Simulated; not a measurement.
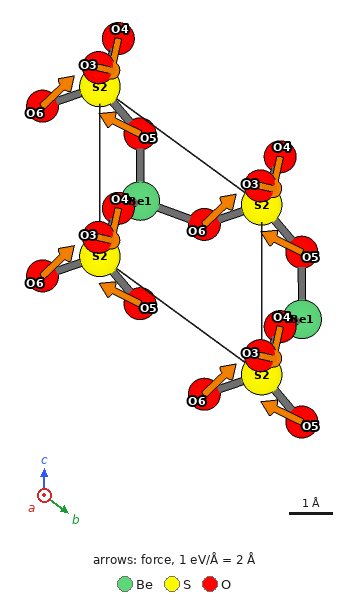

Starting geometry of solid BeSO₄ (set up in I-4) with the computed forces as orange arrows. The picture is a ball-and-stick view of the cell of the calculation, seen along the a axis.

Case: relaxed again under DFT LDA, scalar-relativistic, plane waves, PAW.

Level of theory: DFT LDA, scalar-relativistic, plane waves, PAW.

Input file:
```yaml
crystal:
  lattice:
    - [-2.3020730536, 2.3020730536, 3.4891209047]
    - [2.3020730536, -2.3020730536, 3.4891209047]
    - [2.3020730536, 2.3020730536, -3.4891209047]
  atoms:
    - { symbol: Be, position: [0.75, 0.25, 0.5] }
    - { symbol: S, position: [0.0, 0.0, 0.0] }
    - { symbol: O, position: [0.3541619237, -0.0080384245, 0.1061351337] }
    - { symbol: O, position: [1.0080384245, 0.1141735582, 0.3622003483] }
    - { symbol: O, position: [0.8858264418, 0.2480267901, 0.8938648663] }
    - { symbol: O, position: [0.7519732099, 0.6458380763, 0.6377996517] }
basis:
  ecutwfc: 420
kpoints:
  mp_grid: { grid: [8, 8, 8] }
hamiltonian:
  xc: lda
scf:
  occupations: { method: gaussian, width: 0.02 }
output:
  forces: true
  stress: true
  eigenvalues: true
relax:
  adjacent_minimum: "off"
  f_tol: 0.005
  max_steps: 50
  cell: { stress_tol: 0.05 }
```

Command:
```bash
dft run input.yaml --threads 1 --pin off --max-ram 2560MiB --backend cpu --events-out ev --progress --plain --runs-dir out
```

Q: What follows when this structure is relaxed?

A: It isn't relaxed: the largest force vector, on O atoms, is 0.58 eV/Å. Measured relative to the changing cell, the final displacements run against the starting forces (cosine between the two patterns −0.81). Over 8 accepted moves (11 points after the start) the energy falls by 16.0 meV per atom. The largest force component goes from 0.44 to 0.0022 eV/Å. Pressure: −7.12 GPa at the start and −0.01 GPa at the end. The SCF was repeated 3 times at an unchanged geometry on a basis and grid sized afresh for the cell, which shifted the energy by 3.5 meV per atom at most. The largest moves relative to the cell, 0.060 Å, are those of O3, O4, O5 and O6. O4 goes along [1 0 1]. S and Be stay in place. The volume changes by −8.9 %, with a = b = c 4.772 → 4.647 Å (−2.6 %), α 122.3° → 123.0°, β 122.3° → 123.0°, γ 86.0° → 84.8°. Among the contacts that change: Be1–O3 1.634 → 1.600 Å, S2–O3 1.487 → 1.471 Å. Bond angles that change, for instance: Be1–O5–S2 135.5° → 131.7°. The space group stays I-4 (No. 82).

Time and hardware: the LDA cell relaxation behind this (6 atoms in its input) needed 2.9 min (wall time) on one thread of Arm Neoverse V2. The host was shared with other jobs. The program was a development build.
